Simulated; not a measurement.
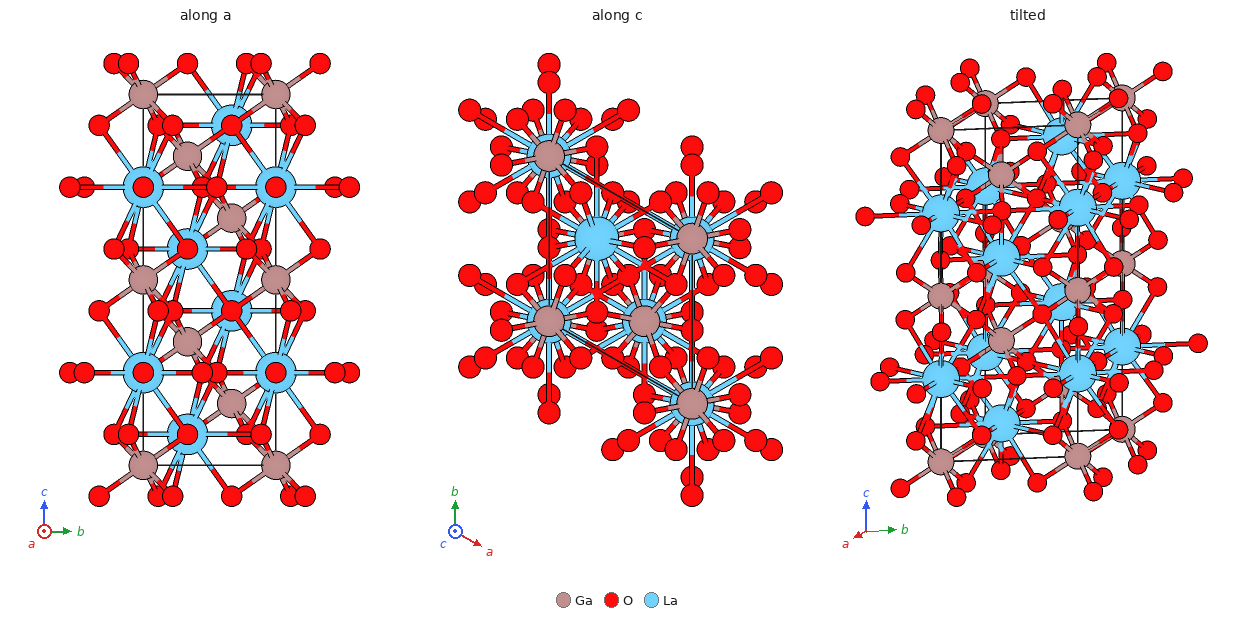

The image is a ball-and-stick drawing of a crystal, viewed along the a axis, along the c axis and slightly off an axis. The parallelepiped is the conventional unit cell. A few atoms beyond the faces are included. Cell: a = 5.583 Å, b = 5.583 Å, c = 13.531 Å, α = 90.00°, β = 90.00°, γ = 120.00°.

Describe the arrangement of the atoms.

It has the composition LaGaO₃. Space group: R-3c (No. 167). Lattice: rhombohedral (trigonal R). With Z = 6, the cell contains 6 La, 6 Ga, 18 O. With all contacts inside bonding distance counted, the coordination numbers are La 12, Ga 6 and O 6.

The structure is a structure as deposited in the Crystallography Open Database, scaled to 102.2 % of the listed volume; no relaxation was done. The program was used for an electronic-structure calculation on it.

Cost: the run behind this (10 atoms in its input) took 73 s (wall time) on one thread (processor not recorded). The program was a development build.
